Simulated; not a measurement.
This input was run:

```
crystal:
  lattice:
    - [3.0803621781, 0.0, 0.0]
    - [0.0, 3.0803621781, 0.0]
    - [0.0, 0.0, 26.9797974155]
  atoms:
    - { symbol: C, position: [0.0, 0.5, 0.2779857789] }
    - { symbol: Si, position: [0.5, 0.5, 0.3183520009] }
    - { symbol: C, position: [0.5, 0.0, 0.358718223] }
    - { symbol: Si, position: [0.0, 0.0, 0.399084445] }
    - { symbol: C, position: [0.0, 0.5, 0.439450667] }
    - { symbol: Si, position: [0.5, 0.5, 0.479816889] }
    - { symbol: C, position: [0.5, 0.0, 0.520183111] }
    - { symbol: Si, position: [0.0, 0.0, 0.560549333] }
    - { symbol: C, position: [0.0, 0.5, 0.600915555] }
    - { symbol: Si, position: [0.5, 0.5, 0.641281777] }
    - { symbol: C, position: [0.5, 0.0, 0.6816479991] }
    - { symbol: Si, position: [0.0, 0.0, 0.7220142211] }
basis:
  ecutwfc: 500
kpoints:
  mp_grid: { grid: [9, 9, 1] }
hamiltonian:
  xc: r2scan
scf:
  occupations: { method: gaussian, width: 0.05 }
output:
  forces: true
  stress: true
  eigenvalues: true
  write_density: true
  write_potential: true
  elf: true
  volumetric_format: npy
efield:
  axis: 3
  dipole_correction: true
  ramp_width: 0.04
```

Launched with:
```bash
dft run input.yaml --threads 1 --pin off --max-ram 2560MiB --backend cpu --events-out ev --progress --plain --runs-dir out
```

What does the potential across the slab give for the work function?

The work function is 5.94 eV at the right face and 7.59 eV at the left. The vacuum level is 1.65 eV higher at the left than at the right, so the slab carries a dipole along its normal; the ramp in the vacuum, at or near the edge of the plot, is the dipole correction that keeps each side flat. The outermost atoms are 12.0 Å apart, which leaves 15.0 Å of vacuum in a cell 27.0 Å high.

The atoms aren't at rest in this cell (largest force 2.1 eV/Å), so the relaxed material can differ.

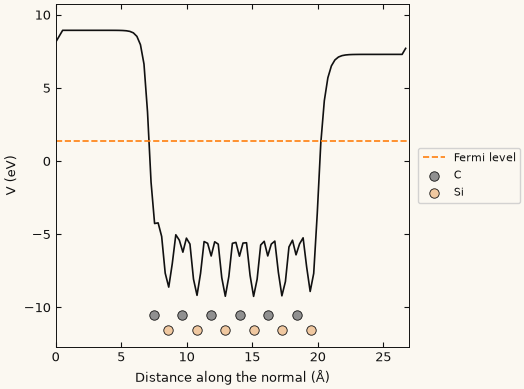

Plane-averaged electrostatic potential energy of an electron across the slab; circles at the bottom mark the heights of the atoms.

Timing: the r2SCAN single point behind this (12 atoms in its input) took 39 s on one thread of Intel Xeon 6975P-C (Granite Rapids), with a peak memory of 0.97 GiB. The host was shared, so the time is rough. The program was a development build.
